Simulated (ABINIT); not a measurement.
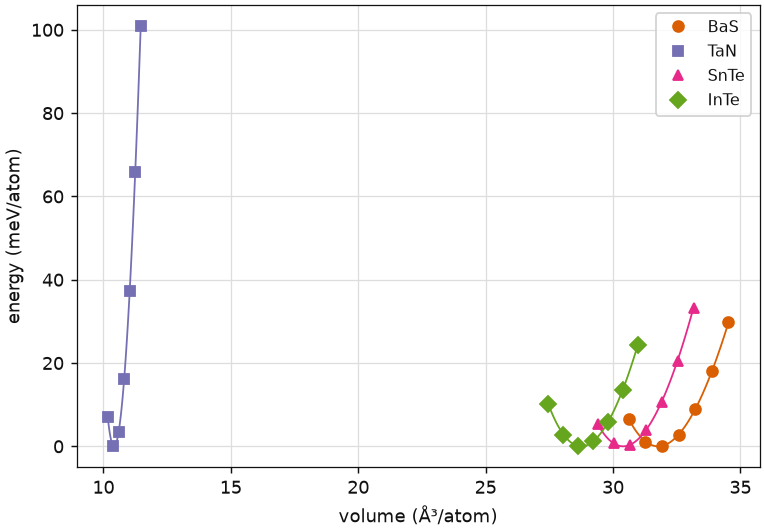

Plotted: energy against volume, with one curve for each compound, for BaS, InTe, SnTe and TaN (all in space group Fm-3m (No. 225)).

Computed with ABINIT 10.8.3: plane-wave DFT, no spin polarisation; energies at scaled volumes of the given cell, shape and fractions fixed, counted from the fit's minimum, third-order Birch-Murnaghan fit. Level: SOGGA.

occupations Fermi–Dirac; smearing width 0.05 eV; potentials JTH PAW PBE v2.0.

Settings that differ: BaS: wave cutoff 544 eV, k mesh 7×7×7; TaN: wave cutoff 680 eV, k mesh 10×10×10; SnTe: wave cutoff 408 eV, k mesh 7×7×7; InTe: wave cutoff 463 eV, k mesh 8×8×8.

Question: Order the curves by fitted equilibrium volume, smallest first.

Answer: TaN 10.415, InTe 28.751, SnTe 30.394, BaS 31.770 Å³/atom.

Limits of the calculation: jth ba apart from other sets (BaS); pressures at fixed basis lie under the slope of the energies; the cutoff is too low for a sound stress, which is left out (TaN, SnTe, InTe).

The computed values:

BaS:
```
volume (Å³/atom)  energy (meV/atom)
           30.62               6.54
           31.27               1.12
           31.92               0.17
           32.58               2.83
           33.23               8.93
           33.88              18.02
           34.53              29.75
```

TaN:
```
volume (Å³/atom)  energy (meV/atom)
           10.16                  7
           10.38                  0
           10.60                  4
           10.81                 16
           11.03                 37
           11.25                 66
           11.46                101
```

SnTe:
```
volume (Å³/atom)  energy (meV/atom)
           29.40               5.27
           30.03               0.68
           30.66               0.34
           31.28               3.82
           31.91              10.68
           32.53              20.60
           33.16              33.31
```

InTe:
```
volume (Å³/atom)  energy (meV/atom)
           27.46              10.08
           28.05               2.74
           28.63               0.17
           29.22               1.24
           29.80               5.81
           30.39              13.62
           30.97              24.39
```

Cost: 4 timed runs behind this (SOGGA equation of state; inputs of 2 atoms) took 91 s to 4.1 min of wall time each, on one thread of various Arm Neoverse and Intel Xeon processors. Launch command: `abinit run.abi > log 2>&1`. The hosts were shared with other jobs, which can slow a run.
